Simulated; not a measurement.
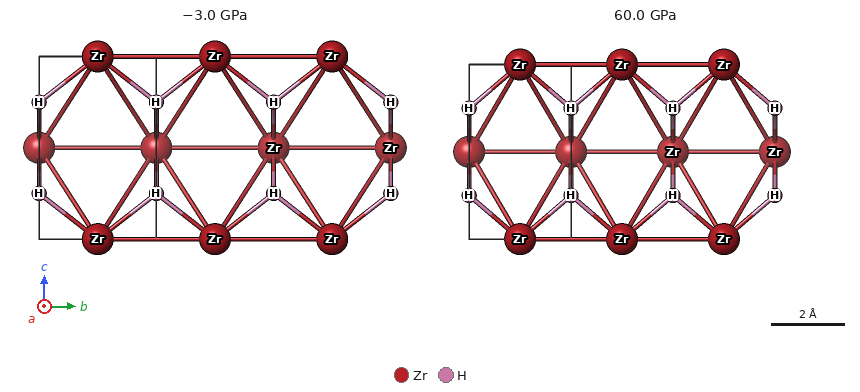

Crystalline ZrH (set up in P4_2/mmc), relaxed (cell and atoms) at several target pressures. The picture shows the first and the last member. Style: ball-and-stick. Shown: the cell of the calculation, repeated 1 × 3 × 1 with one cell outlined, along the a axis.

Computed with an electronic-structure code: DFT PBEsol, scalar-relativistic, plane waves, PAW. Settings: plane-wave cutoff 420 eV; k-point mesh 14 × 14 × 8 at −3.0 to 15.0, 14 × 14 × 10 at 30.0 and 60.0 GPa; occupations gaussian; smearing width 0.1 eV; no spin polarisation; cell and atoms relaxed; force threshold 0.008 eV/Å.

| pressure (GPa) | volume (Å³/atom) | a (Å) | c (Å) |
| --- | --- | --- | --- |
| −3.0 | 13.034 | 3.222 | 5.021 |
| 0.0 | 12.698 | 3.190 | 4.991 |
| 3.0 | 12.402 | 3.160 | 4.967 |
| 8.0 | ? | ? | ? |
| 15.0 | 11.464 | 3.064 | 4.884 |
| 30.0 | 10.600 | 2.959 | 4.844 |
| 60.0 | 9.417 | 2.801 | 4.800 |

**Estimate the missing row from the others, and compare with the calculation.**

Murnaghan's form V = V₀(1 + B′P/B₀)^(−1/B′), with V₀ = 12.698 Å³ from the row at zero pressure, fits the other rows with B₀ = 125 GPa and B′ = 2.96 (largest miss 0.016 Å³). At 8.0 GPa it gives 12.698 × (1 + 2.96 × 8.0/125)^(−1/2.96) = 11.975 Å³ per atom. The calculation gives 11.972 Å³/atom (a = 3.118 Å, c = 4.925 Å). The estimate is 0.003 Å³/atom too high. From the first member to the last: Zr–Zr 3.222 → 2.801 Å, Zr–Zr 3.390 → 3.112 Å, H–Zr 2.042 → 1.844 Å.

The whole series:

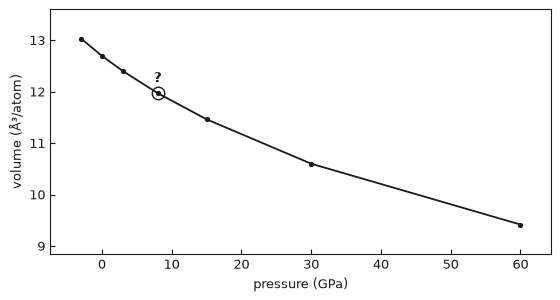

Whether another phase lies lower wasn't checked.

Cost: 7 of the runs behind this (inputs of 4 atoms) took 32 to 53 s of wall time each (median 38 s), on one thread of Arm Neoverse V1 or Arm Neoverse V2. Among them: PBEsol cell relaxation, 38 s. Launch command of the longest: `dft run input.yaml --threads 1 --pin off --max-ram 2560MiB --backend cpu --events-out ev --progress --plain --runs-dir out`. The hosts were shared with other jobs. The program was a development build.
